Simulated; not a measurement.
The structure in question:

```cif
data_structure
_symmetry_space_group_name_H-M 'P 1'
_symmetry_Int_Tables_number 1
_cell_length_a 3.9175
_cell_length_b 3.9175
_cell_length_c 5.2380
_cell_angle_alpha 90.000
_cell_angle_beta 90.000
_cell_angle_gamma 120.000
_cell_volume 69.62
loop_
_atom_site_label
_atom_site_type_symbol
_atom_site_fract_x
_atom_site_fract_y
_atom_site_fract_z
_atom_site_occupancy
Te1 Te 0.33333 0.66667 0.26704 1
Te2 Te 0.66667 0.33333 0.72319 1
Pt1 Pt 0.00000 0.00000 0.00977 1
```

> What would a drawing of this structure show?

The solid is Te2Pt. It belongs to space group P3m1 (No. 156) and has a primitive hexagonal lattice. In the cell are 2 Te, 1 Pt, which makes 1 formula unit. The polyhedra are PtTe6 octahedra; they share edges. Each Te is bonded to three Pt in a trigonal pyramidal arrangement at 2.63 to 2.71 Å. The neighbours of Pt are six Te in a distorted octahedral arrangement at 2.63 to 2.71 Å. The bonds build Te2Pt layers parallel to (001).

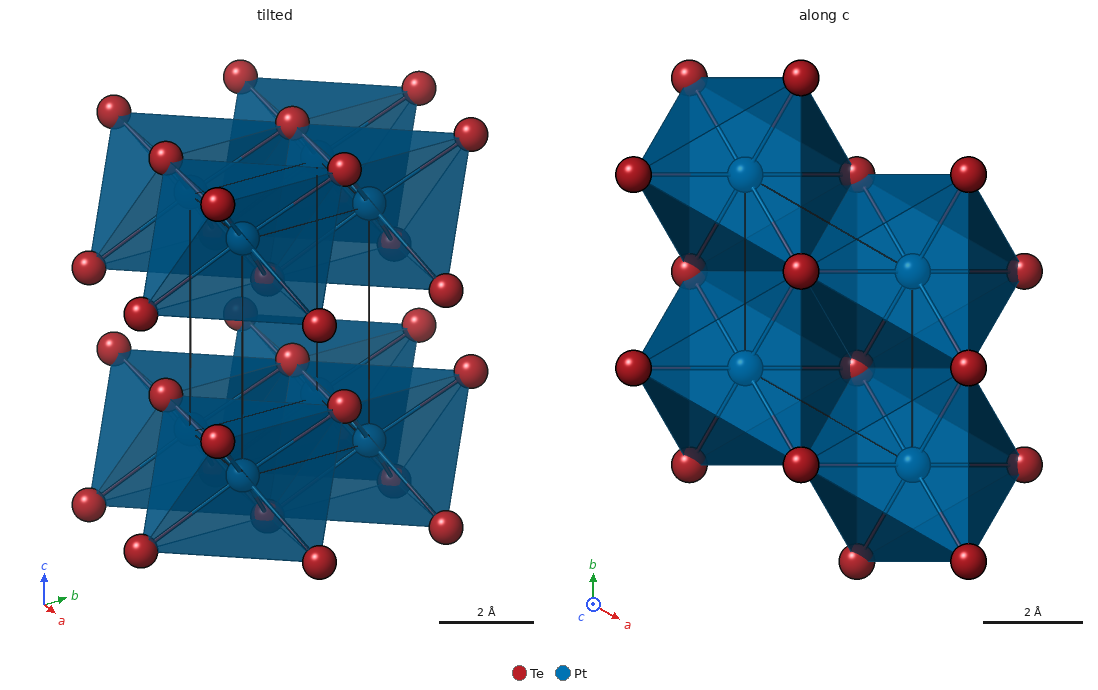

The crystal in a polyhedral representation, seen slightly off an axis and along the c axis. Lines trace the edges of the conventional unit cell. Some neighbours outside the box are added. Colours: tellurium red, platinum blue.

Provenance: a structure as deposited in the Crystallography Open Database. The cell was then strained or its atoms displaced on purpose. It went into a calculation with the program.

At this level of theory the cell isn't at rest (compressed, at 9 GPa and force components up to 0.9 eV/Å), so its distances can differ from those at equilibrium, the more so the softer the solid.

The PBE single point behind this (3 atoms in its input) took 8.3 s of wall time on one thread (processor not recorded). The program was a development build.
